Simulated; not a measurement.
System: MgZn₂O₃, space group P-3m1 (No. 164).

Structure:
```
Zn Mg O
1.0
     3.05260    0.00000    0.00000
    -1.52630    2.64363    0.00000
     0.00000    0.00000    7.45204
Zn Mg O
2 1 3
Cartesian
  1.5263 0.8812 2.4710
  0.0000 1.7624 4.9811
  0.0000 0.0000 0.0000
  0.0000 0.0000 3.7260
  1.5263 0.8812 6.2545
  0.0000 1.7624 1.1975
```

Calculation: plane-wave DFT, no spin polarisation; energies at scaled volumes of the given cell, shape and fractions fixed, counted from the fit's minimum, third-order Birch-Murnaghan fit. Level: PBE.

k mesh 10×10×4; occupations Fermi–Dirac; smearing width 0.05 eV; potentials built-in PAW; wave cutoff 420 eV; density cutoff 1680 eV.

What does the calculation give for the energy and pressure against volume? The volume takes the values 9.42, 9.62, 9.82, 10.02, 10.22, 10.42, 10.62 Å³/atom.

A third-order Birch–Murnaghan fit gives V0 = 9.97 Å³/atom, B0 = 160 GPa and B′ = 4.5. The energy is 16.92 meV/atom at volume 9.42 Å³/atom and 18.90 meV/atom at 10.62 Å³/atom; the lowest computed point is at volume 10.02 Å³/atom (0.14 meV/atom), and no other minimum shows. The pressure falls from 10.33 GPa at volume 9.42 Å³/atom to −8.80 GPa at 10.62 Å³/atom, and changes sign near 9.98 Å³/atom.

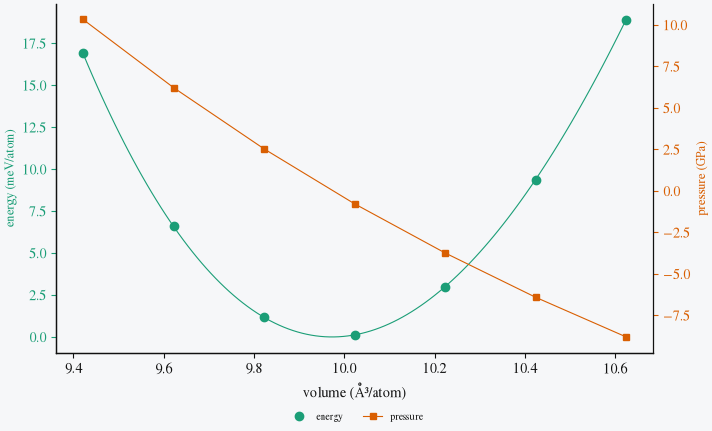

Keep in mind: the atomic fractions, and in a volume scan the shape, are frozen while scaling, which makes layered, chain and framework solids too stiff.

Time and hardware: the PBE equation of state behind this (6 atoms in its input) needed 11 s of wall time on 2 threads of AMD EPYC 9B14 (Zen 4). The host was shared, so the time is rough. The program was a development build.
